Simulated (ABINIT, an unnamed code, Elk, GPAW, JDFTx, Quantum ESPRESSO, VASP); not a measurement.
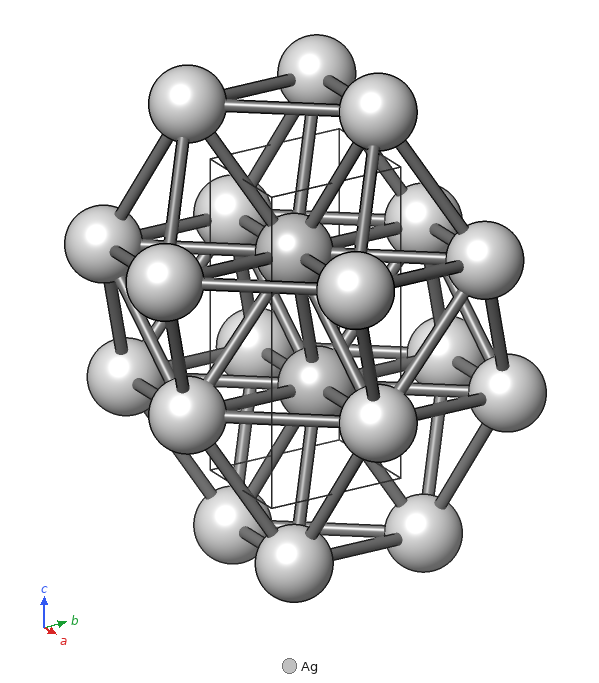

Ag, hexagonal close-packed (Mg type), space group P6₃/mmc (No. 194), a = 2.930 Å, b = 2.930 Å, c = 4.790 Å, α = 90.00°, β = 90.00°, γ = 120.00° (17.81 Å³/atom). The figure gives a ball-and-stick picture of the atoms, viewed slightly off an axis. Atoms at the boundary of the conventional unit cell (the box) are drawn once for each face, edge or corner they touch. Periodic images bonded to atoms of the box are shown as well, in fainter colours. The cell is a structure as deposited in the Crystallography Open Database. This isn't the form of Ag at room conditions, which is fcc.

The cell was scaled uniformly, at fixed shape and fractional positions, in eight programs or potential sets. Alike in all runs: functional PBE; k mesh 10 × 10 × 6 on the run's cell of 2 atoms; occupations fermi-dirac, width 0.05 eV; no spin polarisation; no spin-orbit coupling.

Energies from VASP (PBE potentials, release 64 Ag):

```tsv
volume (Å³/atom)	E − E(lowest point) (meV/atom)
16.738	25.04
17.094	11.52
17.450	3.40
17.806	0.00
18.162	0.75
18.518	5.11
18.875	12.63
```

What equilibrium volume and bulk modulus do these points give?

V0 = 17.91 Å³/atom, B0 = 89.8 GPa and B0′ = 5.7. V0 lies 0.6 % above the volume of the cell as given.

The same fit in all programs:

| program | V0 (Å³/atom) | B0 (GPa) | B0′ |
| --- | --- | --- | --- |
| VASP (PBE potentials, release 64 Ag) | 17.91 | 89.8 | 5.7 |
| Quantum ESPRESSO (SSSP 1.3 efficiency) | 17.89 | 90.6 | 5.7 |
| unnamed-code LAPW (all-electron) | 17.92 | 90.3 | 5.7 |
| Elk (all-electron) | 17.91 | 90.4 | 5.7 |
| ABINIT (JTH PAW PBE v2.0) | 17.95 | 89.9 | 5.7 |
| unnamed code (unnamed-code PAW soft_1) | 17.93 | 90.5 | 5.7 |
| JDFTx (PseudoDojo 0.5 standard) | ? | ? | ? |
| GPAW (PAW data 1.2.1) | 17.92 | 90.1 | 5.7 |

What does JDFTx (PseudoDojo 0.5 standard) give?

V0 = 17.93 Å³/atom, B0 = 90.6 GPa and B0′ = 5.6. The other rows span 17.89 to 17.95 Å³/atom and 89.8 to 90.6 GPa.

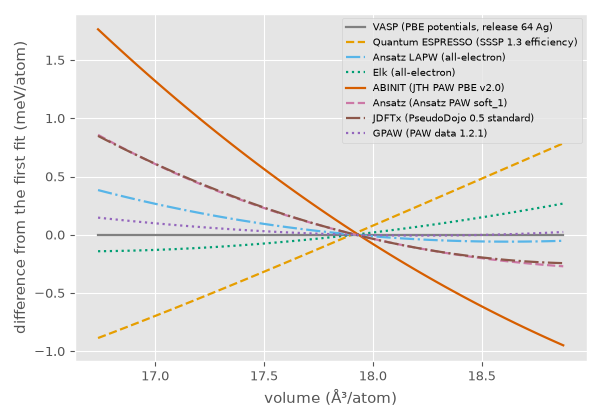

Each fitted curve, counted from its own minimum, less that of VASP (PBE potentials, release 64 Ag). With one functional throughout, the spread comes from potentials, basis sets and numerical settings; B0′ is uncertain by a few tenths over so narrow a range.

Caveat: the cell was scaled at fixed shape and fractional positions, which overstates the stiffness of a crystal with free parameters, most of all of layers and chains.

Wall-clock times with 2 atoms in the input, where recorded: PBE equation of state in the unnamed code (2 runs), 15 s to 2.9 min each on one thread. They ran on various Arm Neoverse and Intel Xeon processors. The times give a sense of scale. The hosts were shared, and the unnamed code was a development build. The version of Quantum ESPRESSO was 7.5.
